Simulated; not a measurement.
Run report: PtS$_{2}$, single-point calculation (part 1 of 2)

The run: single-point calculation of PtS$_{2}$ (P-3m1, 6 atoms in the cell). Method and program: DFT LDA+U+J, scalar-relativistic, plane waves, PAW, U = 5 eV, J = 0.9 eV on Pt atom 1 d; U = 5 eV, J = 0.9 eV on Pt atom 4 d, spin-polarised.

The structure derives from an entry of the Crystallography Open Database. It belongs to a series of runs on one base structure; here: antiferromagnetic start, free. Figures and captions count atoms from 1; the log counts them from 0 in places.

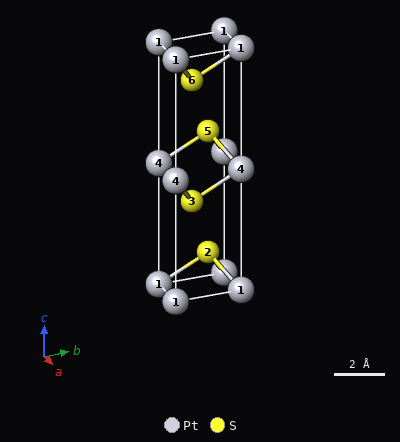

**Figure 1.** The structure as given in the input (ball-and-stick view of the cell of the calculation, seen slightly off an axis; atoms are numbered from 1 in the order of the input). Near neighbours in the crystal (not all of them lie inside the picture): Pt has 6 S at 2.40 Å; S has 3 Pt at 2.40 Å.

Results in brief

| quantity | value |
| --- | --- |
| outcome | converged |
| space group (tolerance 0.01 Å) | P-3m1 (164) |
| electrons treated | 60 |
| free energy | −27966.6430 eV |
| Fermi energy | 10.949 eV |
| gap on the k-point mesh | 0.32 eV |
| net moment of the cell | 0.00 μB |
| integrated absolute moment | 0.00 μB |
| pressure | −4.92 GPa |
| largest force (length of the vector) | 0.549 eV/Å |
| hardware | 4 threads of Arm Neoverse V2, 24 GiB of memory available, shared host |
| wall time | 4.8 s (CPU time 18 s) |
| peak memory | 0.56 GiB |

Warnings of the run: starting moments were lost or changed; the typed occupations were not kept; the occupation matrices lower the symmetry. Spin–orbit coupling is left out, which matters for Pt.

Input
```yaml
crystal:
  lattice:
    - [3.54319954, 0.0, 0.0]
    - [-1.77159977, 3.06850081, 0.0]
    - [0.0, 0.0, 10.07760018]
  atoms:
    - { symbol: Pt, position: [0.0, 0.0, 0.0], spin: 4.0 }
    - { symbol: S, position: [0.3333333333, 0.6666666667, 0.125] }
    - { symbol: S, position: [0.6666666667, 0.3333333333, 0.375] }
    - { symbol: Pt, position: [0.0, 0.0, 0.5], spin: -4.0 }
    - { symbol: S, position: [0.3333333333, 0.6666666667, 0.625] }
    - { symbol: S, position: [0.6666666667, 0.3333333333, 0.875] }
basis:
  ecutwfc: 420
  ecutrho_ratio: 4
kpoints:
  mp_grid: { grid: [6, 6, 2] }
hamiltonian:
  xc: lda
  hubbard:
    sites:
      - { site: 0, l: d, u: 5.0, j: 0.9, starting_ns: [{ spin: up, occupation_matrix: s0up }, { spin: down, occupation_matrix: s0down }] }
      - { site: 3, l: d, u: 5.0, j: 0.9, starting_ns: [{ spin: up, occupation_matrix: s3up }, { spin: down, occupation_matrix: s3down }] }
    occupation_matrices:
      s0up:
        matrix:
          - [0.97, 0.0, 0.0, 0.0, 0.0]
          - [0.0, 0.97, 0.0, 0.0, 0.0]
          - [0.0, 0.0, 0.97, 0.0, 0.0]
          - [0.0, 0.0, 0.0, 0.97, 0.0]
          - [0.0, 0.0, 0.0, 0.0, 0.97]
      s0down:
        matrix:
          - [0.02, 0.0, 0.0, 0.0, 0.0]
          - [0.0, 0.35618, 0.0, 0.0, -0.45426]
          - [0.0, 0.0, 0.02, 0.0, 0.0]
          - [0.0, 0.0, 0.0, 0.02, 0.0]
          - [0.0, -0.45426, 0.0, 0.0, 0.63382]
      s3up:
        matrix:
          - [0.02, 0.0, 0.0, 0.0, 0.0]
          - [0.0, 0.35618, 0.0, 0.0, -0.45426]
          - [0.0, 0.0, 0.02, 0.0, 0.0]
          - [0.0, 0.0, 0.0, 0.02, 0.0]
          - [0.0, -0.45426, 0.0, 0.0, 0.63382]
      s3down:
        matrix:
          - [0.97, 0.0, 0.0, 0.0, 0.0]
          - [0.0, 0.97, 0.0, 0.0, 0.0]
          - [0.0, 0.0, 0.97, 0.0, 0.0]
          - [0.0, 0.0, 0.0, 0.97, 0.0]
          - [0.0, 0.0, 0.0, 0.0, 0.97]
    ns_hold: { iters: 8 }
scf:
  occupations: { method: gaussian, width: 0.05 }
  lower_state_search: "off"
  max_iter: 150
output:
  forces: true
  stress: true
  eigenvalues: true
  populations: true
  hubbard: { sites: [{ site: 0, l: d }, { site: 3, l: d }] }
  write_density: true
  write_potential: true
  elf: true
  volumetric_format: npy
magnetization:
  spin_polarized: true
```

Run as:
```bash
dft run input.yaml --threads 4 --pin off --max-ram 6144MiB --backend cpu --events-out ev --progress --plain --runs-dir out
```

Output
```
Warning: crystal.symmetry: narrowed to the stabiliser of the occupation matrices — unitary ops 12 → 4, anti-unitary 12 → 4; lowered by the specified shells (site 0, l: d), (site 3, l: d); largest admitted image defect 1.3e-15, smallest excluded 4.6e-1 — at a splitting's scale: the group the occupation matrices' own texture admits
Pt: projections on atomic orbitals take those of the free atom [Kr 4d10 4f14] 5s2 5p6 5d9 6s1, of charge +0.00 (hamiltonian.pseudopotentials.projection_atoms); the dataset's partial waves leave at most 9.1e-5 of an orbital's norm unspanned inside its sphere
S: projections on atomic orbitals take those of the free atom [Ne] 3s2 3p4, of charge +0.00 (hamiltonian.pseudopotentials.projection_atoms); the dataset's partial waves leave at most 1.6e-7 of an orbital's norm unspanned inside its sphere
Engine: dft, aarch64-unknown-linux-gnu
Pseudopotentials: kind: paw
Pseudopotential: Pt, paw, valence charge 18, recommended cutoff 420 eV (normal), Pt.paw
Pseudopotential: S, paw, valence charge 6, recommended cutoff 420 eV (normal), S.paw
Functional definition: SPW92
  exchange = slater_x
  correlation = pw_c
Crystal: 6 atoms, lattice volume = 109.567 Å³
Basis set: ecut = 420 eV, 2091 PW (Γ)
Bands: 41, of which v1, the nominal top of the filled ones, is band 30 counted from 1 (29 counted from 0)
Symmetry: 4 space group operations
k-points: 26 of 72
Non-local potential: Pt, projectors of the file, l = 0: 3, l = 1: 2, l = 2: 2, l = 3: 1
Non-local potential: S, projectors of the file, l = 0: 2, l = 1: 2, l = 2: 2
PAW form: soft (Blöchl's): semilocal exchange-correlation on the pseudo side does not see the compensation charge
PAW frozen core: Pt, regenerated for the run's functional, and the local potential with it (the file was generated under x = pbe(κ = 0.804, μ = 0.2195149727645171), c = pbe(β = 0.06672455060314922))
PAW frozen core: S, regenerated for the run's functional, and the local potential with it (the file was generated under x = pbe(κ = 0.804, μ = 0.2195149727645171), c = pbe(β = 0.06672455060314922))
PAW one-centre angular grid: Pt, 590 points (default); XC on 64 Gauss nodes
PAW one-centre angular grid: S, 110 points (default); XC on 64 Gauss nodes
Initial density: superposition of atomic densities (chi_scale 0.1, normalization cell)
Starting moments: Σ|m| = 8 μB on 2 of 6 sites
Initial wavefunctions: pseudopotential atomic-orbital guess
Functional: x = slater, c = lda
SCF iter   1: F=—  HF=-27957.896773 eV  |F-HF|=—  |Δ(HF+E_count)|=         —  Δρ=9.68e-2 (↑9.68e-2 ↓9.68e-2)  dr2=2.55e1  dr2_m=5.93e0  M=0.000 μB ∫|m|=4.463 μB  β_m=0.30  ethr=3.10e-3  ⟨swp⟩=6.1  Hψ=4412  notcnv=0  defer=21
preconditioner: auto → Kerker (q_TF=auto, 2.468 Å⁻¹)  [metal: Δε(μ)=0.036 eV  Ē_g=10.949 eV  σ=0.050 eV  W_gap=0.39  n_scr=36 (ndim 8)  ℏωp=23.5 eV  f_vac=0.002  D(μ)=3.94/eV (n_scr^D=38)]
spin=Collinear: Kerker preconditioning applied to the charge; magnetization (m = ρ↑ − ρ↓) channel mixes plain (no charge-response kernel on spin).
SCF iter   2: F=—  HF=-27954.838355 eV  |F-HF|=—  |Δ(HF+E_count)|=    3.06e0  Δρ=7.98e-2 (↑7.98e-2 ↓7.98e-2)  dr2=2.34e0  dr2_m=5.75e0  M=0.000 μB ∫|m|=2.897 μB  β_m=0.30  ethr=3.10e-3  ⟨swp⟩=3.0  Hψ=2030  notcnv=0  defer=120
SCF iter   3: F=—  HF=-27955.166964 eV  |F-HF|=—  |Δ(HF+E_count)|=   3.29e-1  Δρ=6.32e-2 (↑6.32e-2 ↓6.32e-2)  dr2=2.19e-1  dr2_m=3.80e0  M=0.000 μB ∫|m|=2.536 μB  β_m=0.30  ethr=3.10e-3  ⟨swp⟩=2.1  Hψ=1482  notcnv=0  defer=122
SCF iter   4: F=—  HF=-27955.610107 eV  |F-HF|=—  |Δ(HF+E_count)|=   4.43e-1  Δρ=4.54e-2 (↑4.54e-2 ↓4.54e-2)  dr2=3.98e-2  dr2_m=2.05e0  M=0.000 μB ∫|m|=2.408 μB  β_m=0.30  ethr=3.65e-4  ⟨swp⟩=2.7  Hψ=1687  notcnv=0  defer=130
SCF iter   5: F=—  HF=-27955.860461 eV  |F-HF|=—  |Δ(HF+E_count)|=   2.50e-1  Δρ=3.30e-2 (↑3.30e-2 ↓3.30e-2)  dr2=7.19e-3  dr2_m=1.09e0  M=0.000 μB ∫|m|=2.342 μB  β_m=0.30  ethr=6.64e-5  ⟨swp⟩=2.0  Hψ=1675  notcnv=0  defer=130
SCF iter   6: F=—  HF=-27955.996182 eV  |F-HF|=—  |Δ(HF+E_count)|=   1.36e-1  Δρ=2.40e-2 (↑2.40e-2 ↓2.40e-2)  dr2=3.78e-3  dr2_m=5.78e-1  M=0.000 μB ∫|m|=2.298 μB  β_m=0.30  ethr=1.20e-5  ⟨swp⟩=2.0  Hψ=1527  notcnv=0  defer=130
Mixer restart at iter 6: flushing history
spin-set hold released at iteration 6 (site moments contracting): the magnetisation degrees of freedom join the quasi-Newton model from the next iteration; the mixer history was flushed
SCF iter   7: F=—  HF=-27956.068614 eV  |F-HF|=—  |Δ(HF+E_count)|=   7.24e-2  Δρ=1.77e-2 (↑1.77e-2 ↓1.77e-2)  dr2=1.21e-3  dr2_m=3.14e-1  M=0.000 μB ∫|m|=2.248 μB  β_m=0.65  ethr=6.30e-6  ⟨swp⟩=2.0  Hψ=1406  notcnv=0  defer=130
SCF iter   8: F=—  HF=-27956.154441 eV  |F-HF|=—  |Δ(HF+E_count)|=   8.58e-2  Δρ=6.69e-4 (↑6.69e-4 ↓6.69e-4)  dr2=1.30e-3  dr2_m=1.22e-4  M=0.000 μB ∫|m|=2.122 μB  β_m=0.61  ethr=2.01e-6  ⟨swp⟩=2.7  Hψ=2159  notcnv=0  defer=136
SCF iter   9: F=—  HF=-27956.154257 eV  |F-HF|=—  |Δ(HF+E_count)|=   1.85e-4  Δρ=2.61e-4 (↑2.61e-4 ↓2.61e-4)  dr2=2.32e-4  dr2_m=3.88e-5  M=0.000 μB ∫|m|=2.116 μB  β_m=0.61  ethr=2.01e-6  ⟨swp⟩=2.3  Hψ=1594  notcnv=0  defer=142
Mixer restart at iter 9: flushing history
SCF iter  10: F=—  HF=-27956.172894 eV  |F-HF|=—  |Δ(HF+E_count)|=         —  Δρ=2.53e-4 (↑2.53e-4 ↓2.53e-4)  dr2=2.60e-4  dr2_m=3.80e-5  M=0.000 μB ∫|m|=2.115 μB  β_m=0.61  ethr=3.87e-7  ⟨swp⟩=1.0  Hψ=913  notcnv=0  defer=142
SCF iter  11: F=—  HF=-27964.388356 eV  |F-HF|=—  |Δ(HF+E_count)|=    8.22e0  Δρ=1.10e-2 (↑1.10e-2 ↓1.10e-2)  dr2=3.08e-1  dr2_m=8.20e-2  M=0.000 μB ∫|m|=1.369 μB  β_m=0.41  ethr=3.87e-7  ⟨swp⟩=4.3  Hψ=2619  notcnv=0  defer=142
SCF iter  12: F=—  HF=-27965.974684 eV  |F-HF|=—  |Δ(HF+E_count)|=    1.59e0  Δρ=8.17e-3 (↑8.17e-3 ↓8.17e-3)  dr2=3.13e-2  dr2_m=6.11e-2  M=0.000 μB ∫|m|=0.924 μB  β_m=0.80  ethr=3.87e-7  ⟨swp⟩=3.8  Hψ=3015  notcnv=0  defer=160
SCF iter  13: F=—  HF=-27966.611123 eV  |F-HF|=—  |Δ(HF+E_count)|=   6.36e-1  Δρ=4.15e-3 (↑4.15e-3 ↓4.15e-3)  dr2=4.98e-3  dr2_m=1.69e-2  M=0.000 μB ∫|m|=0.296 μB  β_m=0.90  ethr=3.87e-7  ⟨swp⟩=4.0  Hψ=2869  notcnv=0  defer=160
SCF iter  14: F=—  HF=-27966.642004 eV  |F-HF|=—  |Δ(HF+E_count)|=   3.09e-2  Δρ=7.84e-4 (↑7.84e-4 ↓7.84e-4)  dr2=5.69e-4  dr2_m=5.34e-4  M=0.000 μB ∫|m|=0.053 μB  β_m=0.95  ethr=3.87e-7  ⟨swp⟩=3.0  Hψ=2441  notcnv=0  defer=160
SCF iter  15: F=—  HF=-27966.642974 eV  |F-HF|=—  |Δ(HF+E_count)|=   9.70e-4  Δρ=6.93e-5 (↑6.93e-5 ↓6.93e-5)  dr2=2.43e-5  dr2_m=6.75e-7  M=0.000 μB ∫|m|=0.001 μB  β_m=0.98  ethr=3.87e-7  ⟨swp⟩=2.0  Hψ=1634  notcnv=0  defer=160
SCF iter  16: F=—  HF=-27966.642965 eV  |F-HF|=—  |Δ(HF+E_count)|=   8.61e-6  Δρ=1.82e-5 (↑1.82e-5 ↓1.82e-5)  dr2=3.80e-6  dr2_m=3.68e-8  M=0.000 μB ∫|m|=0.000 μB  β_m=0.99  ethr=4.05e-8  ⟨swp⟩=2.3  Hψ=1466  notcnv=0  defer=160
SCF iter  17: F=—  HF=-27966.642965 eV  |F-HF|=—  |Δ(HF+E_count)|=   2.25e-7  Δρ=7.80e-6 (↑7.80e-6 ↓7.80e-6)  dr2=8.50e-7  dr2_m=1.85e-9  M=0.000 μB ∫|m|=0.000 μB  β_m=0.99  ethr=6.34e-9  ⟨swp⟩=2.4  Hψ=1254  notcnv=0  defer=160
iter 18 did not close the SCF: its close was put off for a magnetic moment that had not settled (scf_convergence_deferred on its scf_iter line)
SCF iter  18: F=-27966.642965 eV  HF=-27966.642965 eV  |F-HF|=2.32e-9  |Δ(HF+E_count)|=   1.39e-7  Δρ=2.21e-6 (↑2.21e-6 ↓2.21e-6)  dr2=1.45e-8  dr2_m=8.24e-10  M=0.000 μB ∫|m|=0.000 μB  β_m=1.00  ethr=1.67e-10  ⟨swp⟩=12.7  Hψ=7828  notcnv=0
iter 19 did not close the SCF: its close was put off for a magnetic moment that had not settled (scf_convergence_deferred on its scf_iter line)
SCF iter  19: F=-27966.642965 eV  HF=-27966.642965 eV  |F-HF|=6.55e-11  |Δ(HF+E_count)|=   1.84e-9  Δρ=4.55e-7 (↑4.55e-7 ↓4.55e-7)  dr2=9.10e-10  dr2_m=6.53e-11  M=0.000 μB ∫|m|=0.000 μB  β_m=1.00  ethr=2.42e-11  ⟨swp⟩=4.8  Hψ=5215  notcnv=0
SCF iter  20: F=-27966.642965 eV  HF=-27966.642965 eV  |F-HF|=7.28e-12  |Δ(HF+E_count)|=  2.04e-10  Δρ=1.24e-7 (↑1.24e-7 ↓1.24e-7)  dr2=7.42e-11  dr2_m=2.45e-12  M=0.000 μB ∫|m|=0.000 μB  ethr=1.52e-12  ⟨swp⟩=4.1  Hψ=4633  notcnv=0
WARN: the starting moments were not kept: the SCF closed with an absolute magnetisation of 2.0e-6 μB, where they sum to 8 μB in size (2 sites). That is at most 0.1 of that sum. Measured as dr2_m measures the in/out step, that magnetisation stands 6.6e-13 eV from none, at or under the dr2_threshold of 1.0e-7 eV: it is no larger than a step whose dr2_m would equal this threshold. The system may hold no moment; this SCF shows only that its start led to no more than that. To try another start: raise the starting moments (crystal.atoms[].spin, magnetization.per_species, magnetization.initial_magnetization, or on a non-collinear deck that types none of these the spinor_matrix: blocks that start its atoms; where the total moment is fixed, keep their sum and leave initial_magnetization as it is; typed ones take the place of any that the run laid by itself, positive ones on a crystal's lanthanoids without a Hubbard term where scf.initial_density.shell_occupations: [] is typed) or, if the notice of its spin-set hold's release reads "site moments contracting" or "site moments show no strong build", lengthen the hold (scf.mixing.spin_hold: { on: { confirm: 4 } }). Each may lead to a state that holds a moment. A second SCF, from the converged charge density, with the starting moments and any scf.initial_density.shell_occupations laid on it anew, would have followed, and was not run: the deck does not ask for one (magnetization.retry_lost_moments is false, the default). To let it run, set magnetization.retry_lost_moments: true and run the deck again, where that key's refused combinations let it; where memory then withholds it, that run's warning says so.
SCF 1 converged in 20 iterations: F = -27966.642965 eV  dr2 = 7.42e-11
  greatest PAW one-centre occupation: 1.000 electrons in one spin orbital (limit 2), on the Pt atom at site 3 (counted from 0), in its partial waves of l = 0
```
